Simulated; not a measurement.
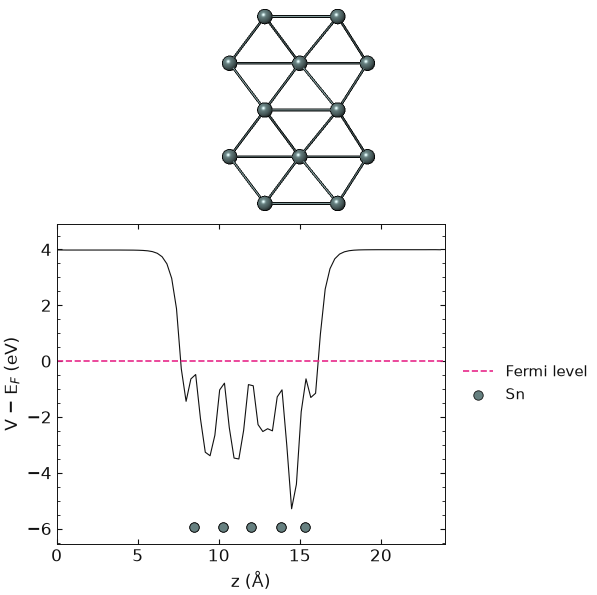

Plane-averaged electrostatic potential energy of an electron across the slab; circles at the bottom mark the heights of the atoms (positions after relaxation). The structure is drawn too.

System: a (100) slab cut from Sn (I4/mmm), 10 atoms in the cell. Starting structure of the relaxation:

```yaml
crystal:
  lattice:
    - [6.96216, 0.00000, 0.00000]
    - [0.00000, 4.61865, 0.00000]
    - [0.00000, 0.00000, 23.96216]
  atoms:
    - { symbol: Sn, position: [0.25000, 0.50000, 0.35473] }
    - { symbol: Sn, position: [0.75000, 0.50000, 0.35473] }
    - { symbol: Sn, position: [0.50000, 0.00000, 0.42736] }
    - { symbol: Sn, position: [0.00000, 0.00000, 0.42736] }
    - { symbol: Sn, position: [0.75000, 0.50000, 0.50000] }
    - { symbol: Sn, position: [0.25000, 0.50000, 0.50000] }
    - { symbol: Sn, position: [0.00000, 0.00000, 0.57264] }
    - { symbol: Sn, position: [0.50000, 0.00000, 0.57264] }
    - { symbol: Sn, position: [0.25000, 0.50000, 0.64527] }
    - { symbol: Sn, position: [0.75000, 0.50000, 0.64527] }
```

DFT PBE, scalar-relativistic, plane waves, PAW, no spin polarisation, 4×6×1 k mesh, 420 eV cutoff, Gaussian smearing of 0.1 eV.

> Read off the work function of each face.

The work function is 3.99 eV on the top face and 3.98 eV on the bottom face. The two vacuum levels nearly agree, so the slab has next to no dipole along its normal.

> How thick are slab and vacuum?

The outermost atoms are 6.8 Å apart, which leaves 17.2 Å of vacuum in a cell 24.0 Å high.

A run of the PBE relaxation behind this (10 atoms in its input) needed 2.2 min on 2 threads of Arm Neoverse V2, with a peak memory of 1.3 GiB. Launch command: `dft run input.yaml --threads 2 --pin off --max-ram 5120MiB --backend cpu --events-out ev --progress --plain --runs-dir out`. The host was shared, so the time is rough. The program was a development build.
